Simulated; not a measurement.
A periodic structure is given below.

```xyz
4
Lattice="6.0912 0.0000 0.0000 0.0000 6.0912 0.0000 0.0000 0.0000 3.1188" Properties=species:S:1:pos:R:3 pbc="T T T"
Hg    0.0000    3.0456    0.7797
Te    0.0000    0.0000    0.0000
Hg    3.0456    0.0000    2.3391
Te    3.0456    3.0456    1.5594
```

Q: Interpret the file: composition, symmetry and coordination.

A: The stoichiometry is HgTe. The structure has I-4m2 (No. 119) symmetry and a body-centred tetragonal lattice. Content of the cell: 2 Hg, 2 Te (Z = 2). Each Te has four Hg and two Te (3.14 Å to Hg, 3.12 Å to Te). The bonds build a three-dimensional framework.

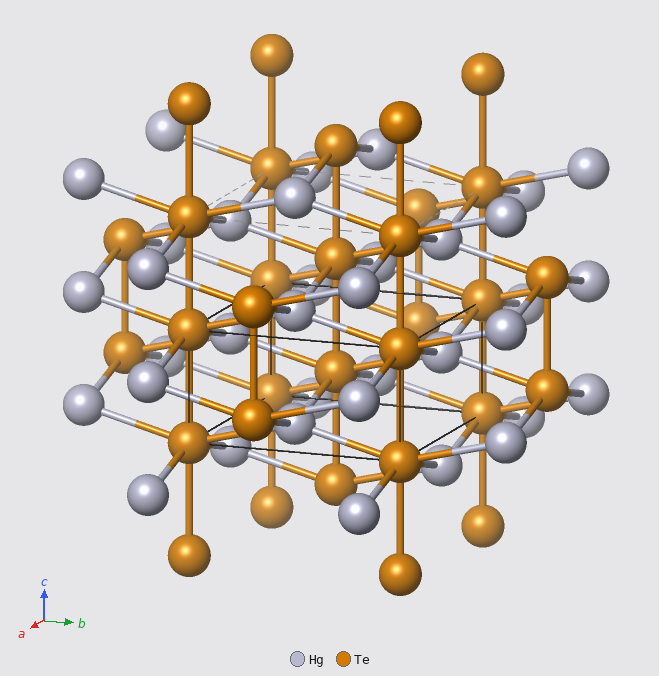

Shown here is a ball-and-stick view of the crystal, taken slightly off an axis. The solid frame is a single conventional unit cell within a 1×1×2 block. Periodic images bonded to atoms of the box are shown as well. Colours: mercury light grey, tellurium orange.

The structure was taken from a structure listed in the Materials Project. Earlier steps of the study may have refined or changed the cell and positions. It was set up as input for a calculation with the program.

The PBE single point behind this (2 atoms in its input) was stopped at its time limit after 50 s of wall time on one thread (processor not recorded). Command: `dft run input.yaml --threads 1 --pin off --max-ram 1228MiB --backend cpu --events-out ev --progress --plain --runs-dir out`. The program was a development build.
